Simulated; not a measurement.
# Run report: As, single-point calculation

- system: As (R-3m, 2 atoms in the cell)
- method: DFT, LDA, all-electron LAPW, scalar-relativistic; levels and slopes on a fine mesh, independent-particle optical spectra, no spin polarisation (unnamed code)

The structure derives from an entry of the Crystallography Open Database. It belongs to a series of runs on one base structure; here: unnamed-code LAPW in place of Elk. Figures and captions count atoms from 1; the log counts them from 0 in places.

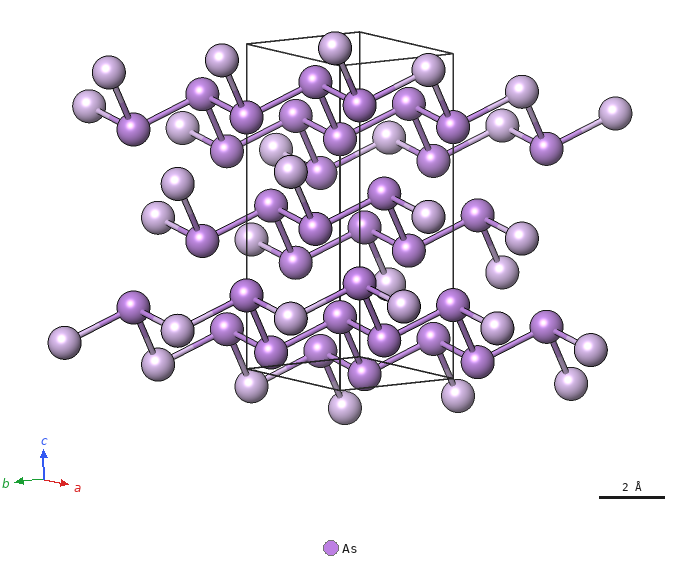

Figure 1. The input geometry (ball-and-stick view of the cell 3 times as large as that of the calculation, set on its symmetry axes, repeated 2 × 2 × 1, seen at an oblique angle; neighbours outside the cell are drawn fainter). Near neighbours in the crystal (not all of them lie inside the picture): As has 3 As at 2.51 Å.

**Summary**

| quantity | value |
| --- | --- |
| outcome | converged |
| space group (tolerance 0.01 Å) | R-3m (166) |
| electrons in bands | 46 |
| free energy | −122883.1463 eV |
| Fermi energy | 11.216 eV |
| pressure | −1.34 GPa |
| largest force (length of the vector) | 0.249 eV/Å |
| hardware | 1 thread of Intel Xeon (Granite Rapids), 64 GiB of memory available, shared host |
| wall time | 2.2 min |
| peak memory | 0.84 GiB |

Warnings of the run: the optical spectrum is taken on partly filled bands.

**Input**
```yaml
crystal:
  lattice:
    - [1.88079689869, 1.08587859575, 3.5140619945]
    - [-1.88079689869, 1.08587859575, 3.5140619945]
    - [0.0, -2.17175719149, 3.5140619945]
  atoms:
    - { symbol: As, position: [0.774, 0.774, 0.774] }
    - { symbol: As, position: [0.226, 0.226, 0.226] }
kpoints:
  mp_grid: { grid: [8, 8, 8] }
scf:
  occupations: { method: fermi_dirac, width: 0.0272 }
hamiltonian:
  xc: lda
  pseudopotentials: { kind: all_electron, lapw: { basis_error: 0.001 } }
output:
  forces: true
  stress: true
  eigenvalues: true
  eigenstates:
    nscf_kmesh: { grid: [16, 16, 16] }
    de_dk: true
    e_range: [-14, 14]
  optics:
    e_range: [0, 25]
    de: 0.2
    sigma: 0.15
    bands: { spectra_wanted_up_to: 25 }
    nscf_kmesh: { grid: [16, 16, 16] }
    drude_damping: 0.19
checkpoint:
  write: ck
  write_wavefunctions: false
```

Run as:
```bash
dft run input.yaml --threads 1 --pin off --max-ram 3072MiB --backend cpu --events-out ev --progress --plain --runs-dir out
```

**Output**
```
LAPW: plane waves up to 8.742 Å⁻¹, error target 1.0e-3 eV per atom; small_component_spin mean_spin; As in spheres of 1.253 Å, 23 of its electrons in bands, Dirac shells [] (how accurate: hamiltonian.pseudopotentials.lapw.basis_error, Limitations)
Engine: dft, x86_64-unknown-linux-gnu
Pseudopotentials: kind: all_electron
Pseudopotential: As, LAPW, valence charge 23, lapw/all_electron/scalar/gaussian/As, Koelling and Harmon's equation, gaussian nucleus
Functional definition: SPW92
  exchange = slater_x
  correlation = pw_c
Crystal: 2 atoms, lattice volume = 43.061 Å³
Basis set: ecut = 291.18503343952153 eV, 489 PW (Γ), exchange–correlation at level 2
Bands: 28, of which v1, the nominal top of the filled ones, is band 23 counted from 1 (22 counted from 0)
Symmetry: 12 space group operations
Space group: R-3m (ITA 166), of the structure as read, at distance tolerance 3.5e-5 Å
k-points: 65 of 512
Non-local potential: As, projectors of the file, none
Initial density: superposition of atomic densities (chi_scale 0.1, normalization cell)
Initial wavefunctions: plane waves of lowest kinetic energy (no species holds an atomic orbital)
Functional: x = slater, c = lda
iter 1 solved again at ethr=2.77e-4 eV; its pass at ethr=1.00e-1 eV (dr2=1.27e-1 eV) is discarded
SCF iter   1: F=—  HF=-122883.186772 eV  |F-HF|=—  |Δ(HF+E_count)|=         —  Δρ=1.97e-2  dr2=1.28e-1  ethr=2.77e-4  ⟨swp⟩=2.9  Hψ=11749  notcnv=0
preconditioner: auto → none  [insulator: Δε(μ)=0.165 eV  Ē_g=11.304 eV  σ=0.027 eV  W_gap=0.61  n_scr=14 (ndim 8)  ℏωp=17.9 eV  f_vac=0.018  D(μ)=0.30/eV (n_scr^D=0)  ε∞_Penn≈3.5]
SCF iter   2: F=—  HF=-122883.153053 eV  |F-HF|=—  |Δ(HF+E_count)|=   3.37e-2  Δρ=8.95e-3  dr2=2.60e-2  ethr=2.77e-4  ⟨swp⟩=2.0  Hψ=5520  notcnv=0
iter 3 solved again at ethr=4.00e-7 eV; its pass at ethr=5.64e-5 eV (dr2=1.84e-4 eV) is discarded
SCF iter   3: F=—  HF=-122883.146426 eV  |F-HF|=—  |Δ(HF+E_count)|=   6.63e-3  Δρ=5.91e-4  dr2=1.85e-4  ethr=4.00e-7  ⟨swp⟩=2.0  Hψ=9201  notcnv=0
SCF iter   4: F=—  HF=-122883.146346 eV  |F-HF|=—  |Δ(HF+E_count)|=         —  Δρ=1.74e-4  dr2=7.63e-6  ethr=4.00e-7  ⟨swp⟩=2.6  Hψ=5262  notcnv=0
the basis was enlarged: its passes take 106.2 KiB over the memory plan, 1 of 1 planned eigensolver slots
SCF iter   5: F=—  HF=-122883.146281 eV  |F-HF|=—  |Δ(HF+E_count)|=   6.46e-5  Δρ=7.06e-5  dr2=2.44e-6  ethr=1.66e-8  ⟨swp⟩=2.8  Hψ=5308  notcnv=0
SCF iter   6: F=—  HF=-122883.146277 eV  |F-HF|=—  |Δ(HF+E_count)|=   3.91e-6  Δρ=1.68e-5  dr2=2.39e-7  ethr=5.30e-9  ⟨swp⟩=3.0  Hψ=5386  notcnv=0
SCF iter   7: F=—  HF=-122883.146277 eV  |F-HF|=—  |Δ(HF+E_count)|=   1.57e-7  Δρ=4.15e-6  dr2=3.68e-9  ethr=5.20e-10  ⟨swp⟩=2.8  Hψ=5263  notcnv=0
SCF iter   8: F=—  HF=-122883.146277 eV  |F-HF|=—  |Δ(HF+E_count)|=   1.97e-8  Δρ=4.57e-7  dr2=4.30e-11  ethr=8.00e-12  ⟨swp⟩=2.7  Hψ=5286  notcnv=0
SCF iter   9: F=-122883.146277 eV  HF=-122883.146277 eV  |F-HF|=1.02e-10  |Δ(HF+E_count)|=  1.60e-10  Δρ=3.70e-8  dr2=3.24e-13  ethr=3.28e-12 (applied; sched 1.00e-12)  ⟨swp⟩=2.0  Hψ=5199  notcnv=0
SCF 1 converged in 9 iterations: F = -122883.146277 eV  dr2 = 3.24e-13
```

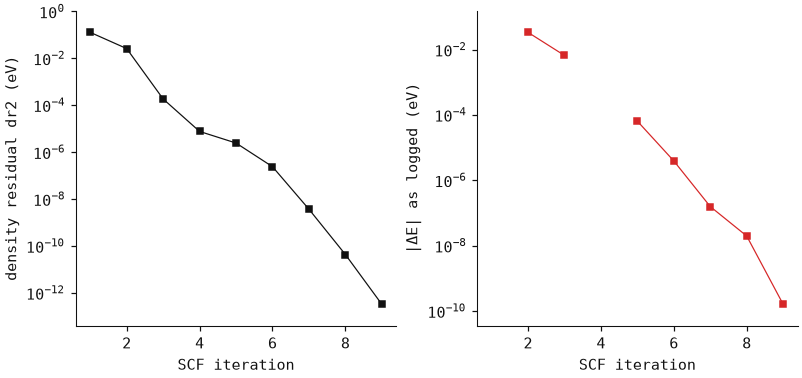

Figure 2. Convergence of the self-consistent field: density residual dr2 and size of the energy change against the SCF iteration. The residual falls at every step.

```
NSCF: frozen V_eff on 417 k-points
NSCF: frozen V_eff on 417 k-points
SCF converged after 9 iterations
Free energy (F): -122883.146277 eV
Harris-Foulkes:  -122883.146277 eV  (|F-HF|=1.02e-10)
Internal energy: -122883.145560 eV  (E = F + TS)
E sigma→0 (E₀):  -122883.145918 eV
Entropy (-TS):   -0.000717 eV (-0.358 meV/atom)
Fermi energy:    11.216432 eV
--- Per-component energies (eV) ---
  E_band       = -2565.117875
  E_kinetic    = 125578.508815
  E_xc         = -4396.017220
  E_electrostatic = -244065.637155  (all electrons and nuclei)
  E_smearing   = -0.000717  (= −TS)
  E_closure    = 0.000000  (closes the sum)
  E_atoms      = -122872.366468  (free atoms, spherical and without spin; not in F)
  Σ components = -122883.146277   (vs F -122883.146277, Δ=0.00e0)
  Basis errors (estimates in eV, not in F): energy 4.0e-4 per atom: plane waves 3.8e-4 (2.2e-4 summed), levels above the bands 5.7e-109, relativity 3.0e-9, radial functions 2.7e-5, core shells 6.6e-10; eigenvalues (radial functions only) 7.7e-7; not estimated: angular momenta, meshes, grids; target (lapw.basis_error) 1.0e-3; muffin-tin radii As 1.253 Å
--- Forces (eV/Å), atoms counted from 1 ---
  atom   1  As     0.00000000    -0.00000000    -0.24948405
  atom   2  As     0.00000000     0.00000000     0.24948405
  max |Σ_I F_I| component: 9.25e-18 eV/Å
--- Stress (GPa, compression-positive) ---
       -1.161151       0.000000      -0.000000
        0.000000      -1.161151      -0.000000
       -0.000000      -0.000000      -1.703166
  P = ⅓ Tr σ = -1.3418 GPa (-13.418 kbar)
--- Band table (eV; the first three rows and the last of 65) ---
  k-point 0: bands = ["-173.7363", "-173.7358", "-117.6623", "-117.6623", "-117.6596", "-117.6596", "-117.6336", "-117.6319", "-25.2893", "-25.2893", "-25.2423", "-25.2423", "-25.2106", "-25.1719", "-25.1719", "-25.1615", "-25.1276", "-25.1276", "-3.9907", "5.1635", "8.6192", "9.0766", "9.0766", "12.6809", "13.9729", "13.9729", "18.0288", "18.0288"]
  k-point 1: bands = ["-173.7363", "-173.7358", "-117.6623", "-117.6622", "-117.6597", "-117.6596", "-117.6335", "-117.6320", "-25.2877", "-25.2848", "-25.2407", "-25.2389", "-25.2094", "-25.1741", "-25.1724", "-25.1644", "-25.1314", "-25.1297", "-3.7821", "4.4789", "8.5960", "8.9220", "9.0735", "12.9532", "13.6210", "13.8175", "16.9572", "17.7285"]
  k-point 2: bands = ["-173.7363", "-173.7358", "-117.6624", "-117.6620", "-117.6599", "-117.6595", "-117.6334", "-117.6321", "-25.2836", "-25.2720", "-25.2366", "-25.2296", "-25.2058", "-25.1806", "-25.1768", "-25.1706", "-25.1408", "-25.1350", "-3.1651", "2.9098", "8.3126", "8.6049", "9.5744", "12.2401", "13.0255", "13.2695", "17.1862", "17.8247"]
  k-point 64: bands = ["-173.7363", "-173.7358", "-117.6623", "-117.6623", "-117.6596", "-117.6596", "-117.6335", "-117.6320", "-25.2776", "-25.2776", "-25.2378", "-25.2378", "-25.2063", "-25.1740", "-25.1740", "-25.1649", "-25.1411", "-25.1411", "-2.7260", "1.0832", "9.3303", "9.3303", "10.3729", "11.8661", "11.8661", "12.9087", "19.0460", "21.6745"]
--- Fermi surface from the table of eigenstates, both spin states counted (twice the sheets' area in a run without spin) ---
  How far the three rows differ hints at the mesh's error and does not bound it.
  reading                E - E_F (eV)   area (Å⁻²)  resistivity times mean free path along x, y, z (Ω·m²), under one mean free path over the surface
  by tetrahedra               -0.1212        3.301  9.7559e-15  9.7559e-15  8.4078e-15
  by the states' slopes       -0.0509        7.466  3.6186e-15  3.6186e-15  5.5579e-15
  on every second point       -0.1150        0.356  8.1077e-14  8.1077e-14  9.7183e-14
```

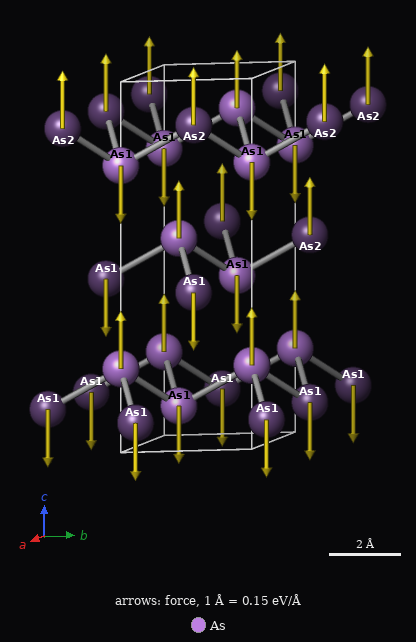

Figure 3. Forces on the atoms as yellow arrows (ball-and-stick view of the cell 3 times as large as that of the calculation, set on its symmetry axes, seen slightly off an axis; neighbours outside the cell are drawn fainter; atoms are numbered from 1 in the order of the input). The largest act on As1, As2 (0.25 eV/Å). The geometry is not a stationary point of this energy.
